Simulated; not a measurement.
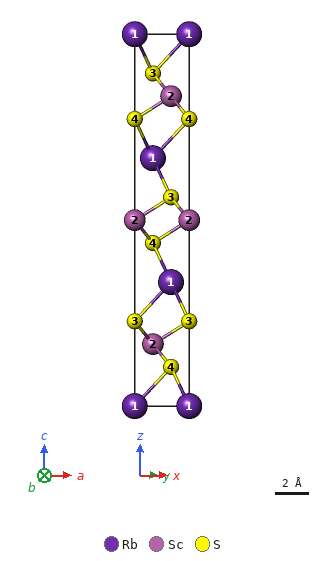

A crystal of RbScS2 (R-3m): the ratio of the cell's length along z to its lengths across, counted as 1 for the reference, is changed at fixed volume (a c/a path), with the atoms kept at their fractional coordinates. x, y and z are the Cartesian axes of the input. The picture shows the reference cell. The picture is a ball-and-stick view of the conventional cell (3 times the calculation's cell), seen along the b axis. Lengths and directions refer to the drawn axes.

Theory: DFT PBEsol, scalar-relativistic, plane waves, PAW. (plane-wave cutoff 420 eV; k-point mesh 9 × 9 × 9; occupations gaussian; smearing width 0.05 eV; no spin polarisation). Energies (free energies at the smearing named) are counted from the cell as listed in its source, which wasn't relaxed.

The input:
```yaml
crystal:
  lattice:
    - [1.9149498498, 1.1055968112, 7.552]
    - [-1.9149498498, 1.1055968112, 7.552]
    - [0.0, -2.2111936225, 7.552]
  atoms:
    - { symbol: Rb, position: [0.0, 0.0, 0.0] }
    - { symbol: Sc, position: [0.5, 0.5, 0.5] }
    - { symbol: S, position: [0.22811, 0.22811, 0.22811] }
    - { symbol: S, position: [0.77189, 0.77189, 0.77189] }
basis:
  ecutwfc: 420
kpoints:
  mp_grid: { grid: [9, 9, 9] }
hamiltonian:
  xc: pbesol
scf:
  occupations: { method: gaussian, width: 0.05 }
output:
  forces: true
  stress: true
  eigenvalues: true
```

Give the energy at each point (the relative ratio: 0.80, 0.85, 0.92, 0.96, 1.00, 1.05, 1.10, 1.20, 1.30).

| axial ratio over its reference value | energy change (meV/atom) |
| --- | --- |
| 0.80 | 135.0 |
| 0.85 | 75.8 |
| 0.92 | 20.7 |
| 0.96 | 4.7 |
| 1.00 | 0.0 |
| 1.05 | 9.9 |
| 1.10 | 36.9 |
| 1.20 | 138.6 |
| 1.30 | 298.3 |

Of the computed points the lowest is at the relative ratio 1.00, 0.0 meV/atom. The unrelaxed reference is under a pressure of −1.2 GPa. The distortion keeps the space group R-3m. At the relative ratio 1.30 the cell of the drawing goes a 3.830 → 3.509 Å, b 3.830 → 3.509 Å, c 22.656 → 26.986 Å. The band gap on the mesh, 1.67 eV in the reference, closes at 1.30.

As a plot:

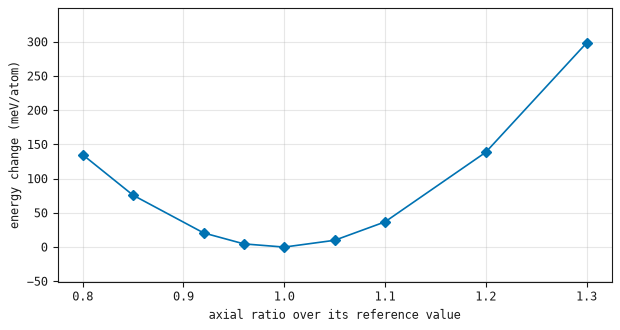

Timing: 9 of the runs behind this (PBEsol single point; inputs of 4 atoms) took 12 to 13 s of wall time each (median 12 s), on one thread (processor not recorded). The program was a development build.
